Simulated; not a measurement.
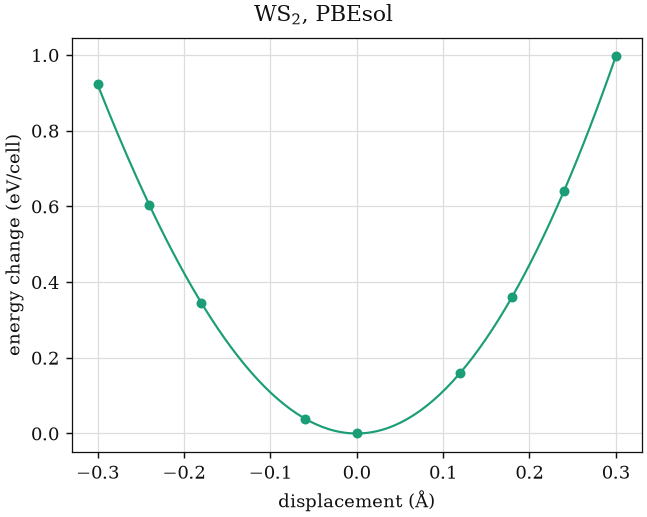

The figure shows the energy change against displacement for WS₂, space group P-6m2 (No. 187).

The given structure:
```
CELL_PARAMETERS angstrom
3.14578 0.00000 0.00000
-1.57289 2.72432 0.00000
0.00000 0.00000 16.95342
ATOMIC_POSITIONS crystal
W 0.33333 0.66667 0.00000
S 0.66667 0.33333 0.90758
S 0.66667 0.33333 0.09242
```

How it was computed, with an electronic-structure code: one atom of a crystal moved along a line, all else fixed, by plane-wave density functional theory with PAW datasets, free energies less that of the undisturbed cell, pressure positive in compression; scalar-relativistic. Level: PBEsol, no spin polarisation.

```json
{"setting": "wave cutoff", "value": "420 eV"}
{"setting": "k mesh", "value": "12×12×2"}
{"setting": "occupations", "value": "Gaussian"}
{"setting": "smearing width", "value": "0.05 eV"}
{"setting": "k shift", "value": "(0, 0, 0) (mesh steps)"}
{"setting": "start", "value": "relaxed"}
{"setting": "moved atom", "value": "1"}
{"setting": "direction", "value": "(0.7071, -0.7071, 0) (Cartesian unit vector)"}
```

From this curve and the settings, what does the calculation give for the force along the direction (sum over moved atoms), pressure and gap on the k mesh at the same points?

The force along the direction (sum over moved atoms) falls from 5.8 eV/Å at displacement −0.30 Å to −6.5 eV/Å at 0.30 Å, and changes sign near 0.00 Å. The pressure goes from 2.129 GPa at displacement −0.30 Å to 2.617 GPa at 0.30 Å, not monotonically, with a low of −0.006 GPa at 0.00 Å. The gap on the k mesh stays open and runs from 1.164 eV at displacement −0.30 Å to 0.976 eV at 0.30 Å, with its largest value, 1.936 eV, at 0.00 Å.

```tsv
displacement (Å)	force along the direction (sum over moved atoms) (eV/Å)	pressure (GPa)	gap on the k mesh (eV)
-0.30	5.8	2.129	1.164
-0.24	4.8	1.401	1.542
-0.18	3.7	0.808	1.766
-0.06	1.3	0.089	1.932
0.00	0.0	-0.006	1.936
0.12	-2.7	0.396	1.842
0.18	-4.0	0.912	1.748
0.24	-5.3	1.651	1.513
0.30	-6.5	2.617	0.976
```

Cost: 9 of the runs behind this (PBEsol single point; inputs of 3 atoms) took 6.4 to 34 s of wall time each (median 22 s), on 1 to 2 threads of Arm Neoverse V1 or Arm Neoverse V2. Launch command of the longest: `dft run input.yaml --threads 1 --pin off --max-ram 2560MiB --backend cpu --events-out ev --progress --plain --runs-dir out`. The hosts were shared, and the program was a development build.
